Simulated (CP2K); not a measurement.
## SnS: 6 runs along one coordinate

System: SnS (F-43m, 2 atoms in the cell).
Method: Kohn-Sham DFT of a periodic cell, PBE, GTH-PBE with UZH-TZVP basis, no spin polarisation (CP2K 2026.2).

The 6 runs differ only in the geometry, by an even scaling of the cell at fixed fractional positions. The structure derives from a Materials Project entry.

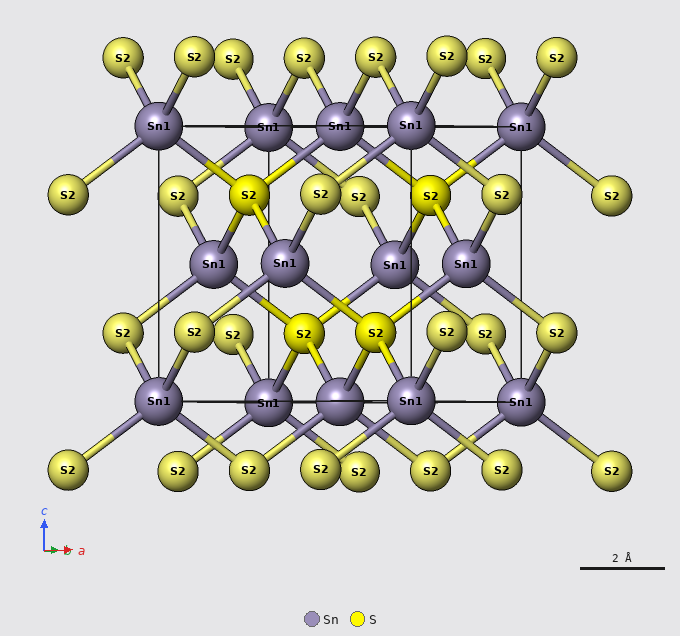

Figure 1. The structure of run 4 (ball-and-stick view of the cell 4 times as large as that of the calculation, set on its symmetry axes, seen at an oblique angle; neighbours outside the cell are drawn fainter; atoms are numbered from 1 in the order of the input).

## Input of run 4
```
&GLOBAL
  PROJECT sns_eos
  RUN_TYPE ENERGY_FORCE
  PRINT_LEVEL LOW
&END GLOBAL
&FORCE_EVAL
  METHOD QS
  STRESS_TENSOR ANALYTICAL
  &DFT
    BASIS_SET_FILE_NAME BASIS_MOLOPT_UZH
    POTENTIAL_FILE_NAME POTENTIAL_UZH
    WFN_RESTART_FILE_NAME previous-RESTART.kp
    &MGRID
      CUTOFF 450
      REL_CUTOFF 60
      NGRIDS 4
    &END MGRID
    &QS
      METHOD GPW
      EPS_DEFAULT 1.0E-10
    &END QS
    &KPOINTS
      SCHEME MONKHORST-PACK 7 7 7
      GAMMA_CENTERED T
      SYMMETRY T
      SYMMETRY_BACKEND SPGLIB
    &END KPOINTS
    &SCF
      SCF_GUESS RESTART
      EPS_SCF 1.0E-6
      MAX_SCF 100
      ADDED_MOS 10
      CHOLESKY OFF
      EPS_EIGVAL 1.0E-7
      &DIAGONALIZATION ON
        ALGORITHM STANDARD
      &END DIAGONALIZATION
      &MIXING ON
        METHOD BROYDEN_MIXING
        ALPHA 0.4
        BETA 1.5
        NBUFFER 8
      &END MIXING
      &SMEAR ON
        METHOD FERMI_DIRAC
        ELECTRONIC_TEMPERATURE 580.23
      &END SMEAR
    &END SCF
    &XC
      &XC_FUNCTIONAL
        &GGA_X_PBE
        &END GGA_X_PBE
        &GGA_C_PBE
        &END GGA_C_PBE
      &END XC_FUNCTIONAL
    &END XC
    &PRINT
      &KPOINTS ON
      &END KPOINTS
      &MULLIKEN ON
      &END MULLIKEN
      &MO ON
        ENERGIES T
        OCCUPATION_NUMBERS T
        &EACH
          QS_SCF 0
        &END EACH
        ADD_LAST NUMERIC
      &END MO
    &END PRINT
  &END DFT
  &SUBSYS
    &CELL
      A 4.6481891768 0.0000000000 0.0000000000
      B 2.3240945884 4.0254499087 0.0000000000
      C 2.3240945884 1.3418166362 3.7952305704
      PERIODIC XYZ
    &END CELL
    &COORD
      Sn  0.0000000000 0.0000000000 0.0000000000
      S   2.3240945884 1.3418166362 0.9488076426
    &END COORD
    &KIND Sn
      BASIS_SET TZVP-MOLOPT-PBE-GTH-q4
      POTENTIAL GTH-PBE-q4
    &END KIND
    &KIND S
      BASIS_SET TZVP-MOLOPT-PBE-GTH-q6
      POTENTIAL GTH-PBE-q6
    &END KIND
    &PRINT
      &ATOMIC_COORDINATES ON
      &END ATOMIC_COORDINATES
      &CELL ON
      &END CELL
    &END PRINT
  &END SUBSYS
  &PRINT
    &FORCES ON
    &END FORCES
    &STRESS_TENSOR ON
    &END STRESS_TENSOR
  &END PRINT
&END FORCE_EVAL
```

Command:
```bash
OMP_NUM_THREADS=1 cp2k.psmp -i sns_eos.inp -o sns_eos.out
```

Run 5 differs from it as follows:
```diff
-      A 4.6481891768 0.0000000000 0.0000000000
-      B 2.3240945884 4.0254499087 0.0000000000
-      C 2.3240945884 1.3418166362 3.7952305704
+      A 4.6783730692 0.0000000000 0.0000000000
+      B 2.3391865345 4.0515899263 0.0000000000
+      C 2.3391865345 1.3505299754 3.8198756153
-      S   2.3240945884 1.3418166362 0.9488076426
+      S   2.3391865346 1.3505299754 0.9549689038
```

## Results, with one run withheld

| run | volume per atom (Å³) | free energy per atom, from the lowest run given (meV) | pressure (GPa) | gap on the mesh (eV) |
| --- | --- | --- | --- | --- |
| 1 | 32.722 | 24.54 | 3.08 | 0.18 |
| 2 | 33.418 | 13.09 | 2.19 | 0.25 |
| 3 | 34.114 | 5.38 | 1.37 | 0.31 |
| 4 | 35.506 | 0.00 | −0.09 | 0.44 |
| 5 | 36.203 | ? | ? | ? |
| 6 | 36.899 | 6.17 | −1.29 | 0.54 |

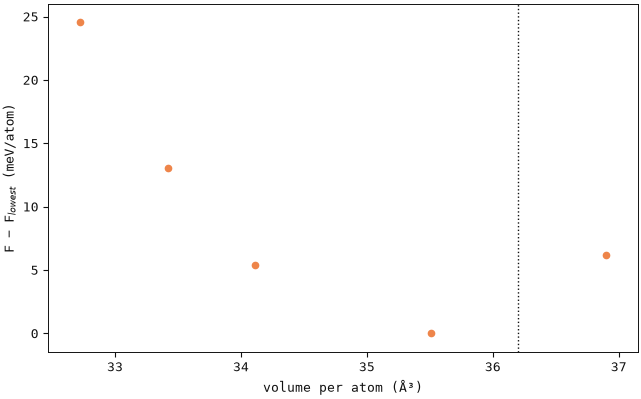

Figure 2. Free energy per atom of the runs given; the dotted line marks run 5.

Fit the runs given and predict run 5.

A cubic polynomial in V^(−2/3) (the Birch–Murnaghan form), fitted to the 5 runs given, misses them by under 0.01 meV per atom. With x = V^(−2/3) − 0.09440 Å⁻², it reads F = 2.7437 + 3288.9 x + 9.7214e+05 x² − 2.8808e+06 x³ (meV per atom). At run 5 it gives 1.76 meV per atom, and the run itself gives 1.77. The slope of the fit gives a pressure −dF/dV of −0.72 GPa there, and the run prints −0.72 GPa. The fit has its minimum at 35.419 Å³ per atom, where V d²F/dV² gives 34.1 GPa: the bulk modulus at this level, since symmetry fixes the shape and the positions. The gap on the mesh goes, without turning, from 0.18 eV in run 1 to 0.54 eV in run 6; run 5 has 0.49 eV. These are gaps of this functional on this mesh, which can miss the band edges; they aren't the measured gap.

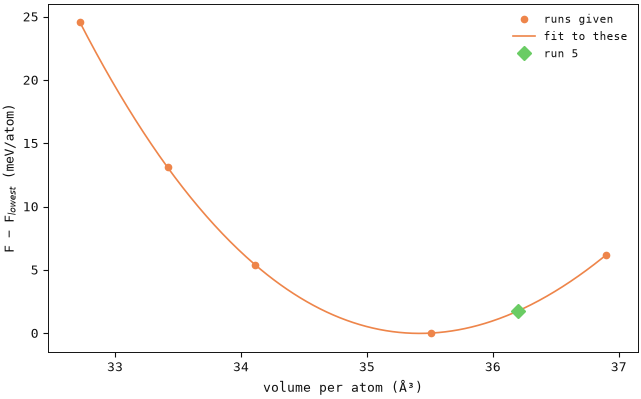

Figure 3. The fit and the withheld run.

## Some lines of the output (run 5)
```
[...]
 CELL| Volume [angstrom^3]:                                            72.405166
 CELL_REF| Volume [angstrom^3]:                                        72.405166
                        Smear method:                                FERMI_DIRAC
  Step     Update method      Time    Convergence         Total energy    Change
  Fermi energy:                                                 0.07506909694102
  Total energy:                                               -13.71536315713442
  Total energy (extrapolated to T->0):                        -13.71535699893403
 MO| E(Fermi):            0.075069 a.u.          2.042734 eV
 MO| Band gap:            0.166391 a.u.          4.527728 eV
 MO| Band gap:            0.152460 a.u.          4.148648 eV
```

Cost: 6 timed runs behind this (PBE single point; inputs of 2 atoms) took 9.7 to 12 s of wall time each (median 10 s), on one thread of AMD EPYC 7R13 (Zen 3). The hosts were shared with other jobs.
